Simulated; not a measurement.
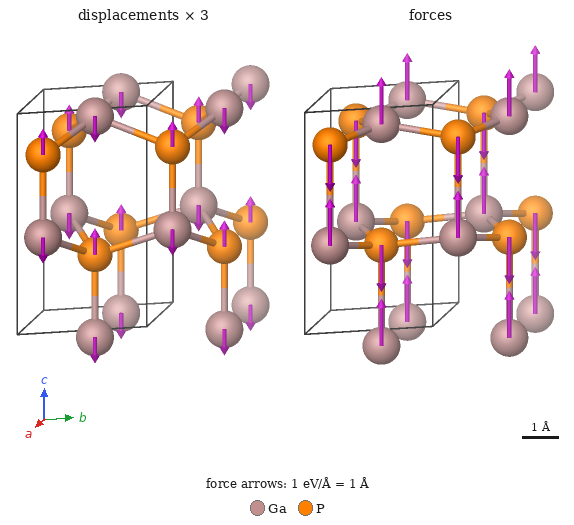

Left: a symmetric starting cell of GaP (made from another compound by putting Ga in place of Al), with purple arrows for the displacements applied to it (without the part that the change of the cell carries along). Right: the displaced structure with the computed forces. Besides, the cell is strained by +0.4 % along c and −1.1 % across it (volume −1.8 %). Style: ball-and-stick. Shown: the cell of the calculation, repeated 2 × 2 × 1 with one cell outlined, slightly off an axis.

Method: DFT PBEsol, scalar-relativistic, plane waves, PAW. Settings: plane-wave cutoff 420 eV; k-point mesh 12 × 12 × 6; occupations gaussian; smearing width 0.01 eV; no spin polarisation.

> How do the forces relate to the distortion?

Atoms are displaced by 0.25 Å relative to the cell. No relaxation follows. The starting cell wasn't computed here and needn't be at equilibrium, so the pressure needn't be due to the change alone. Some distances before and after: Ga–P 2.376 → 2.231 to 2.896 Å. The space group stays P6_3mc (No. 186). The pressure is 4.4 GPa (not all of it need come from the change, since the unchanged cell can be under pressure at this level too). The principal stresses (compression positive) are −2.8 GPa along c and 7.9 GPa across it. The largest forces, 1.4 eV/Å, act on Ga and P. The forces point straight back along the displacements (cosine −1.00).

Time and hardware: the PBEsol single point behind this (4 atoms in its input) took 51 s of wall time on one thread (processor not recorded). The command was `dft run input.yaml --threads 1 --pin off --max-ram 1331MiB --backend cpu --events-out ev --progress --plain --runs-dir out`. The program was a development build.
